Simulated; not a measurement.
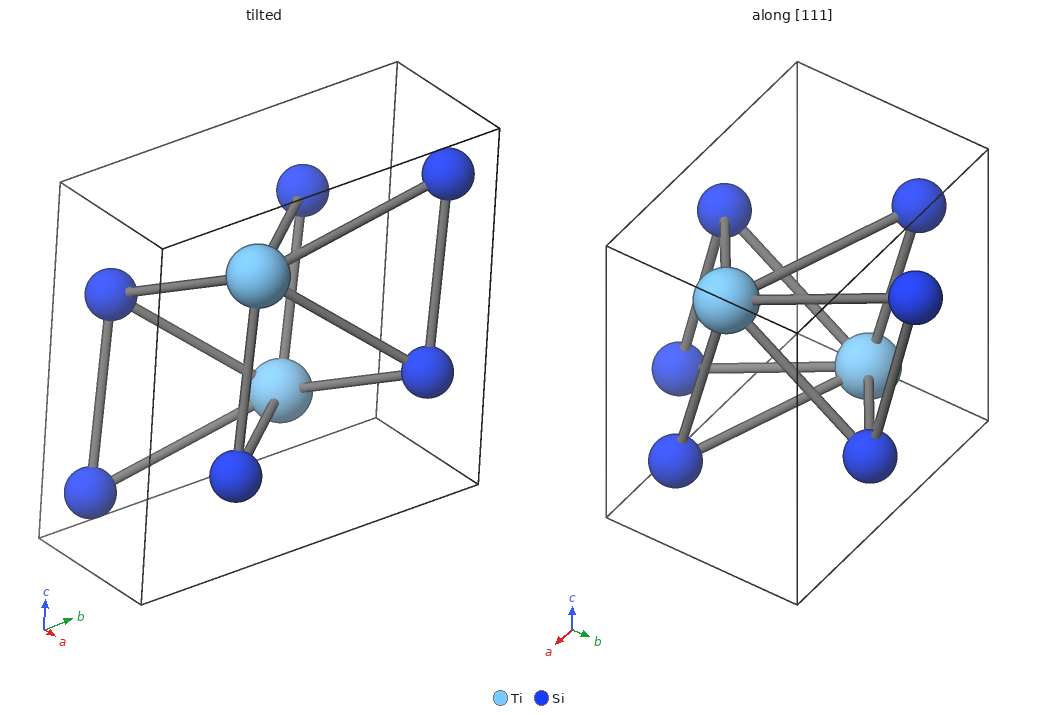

We look at a ball-and-stick model of the crystal slightly off an axis and along [111]. The parallelepiped is the conventional unit cell. Cell: a = 4.738 Å, b = 4.768 Å, c = 4.882 Å, α = 62.62°, β = 78.30°, γ = 61.72°.

What can be read from this drawing?

- Formula: TiSi$_{2}$.
- Space group P-1 (No. 2), lattice primitive triclinic.
- Content of the cell: 2 Ti, 4 Si (Z = 2).
- With all contacts inside bonding distance counted, the coordination numbers are Ti 10 and Si 7. Some metal-metal contacts may not be counted.

Origin of the cell: a structure based on an entry of the Crystallography Open Database. Later steps of the study changed the cell or its atoms. It was set up as input for a calculation with the program.

The PBEsol cell relaxation behind this was stopped at its time limit after 3 min of wall time on one thread of Intel Xeon Platinum 8259CL (Skylake/Cascade Lake). Shared host; development build.
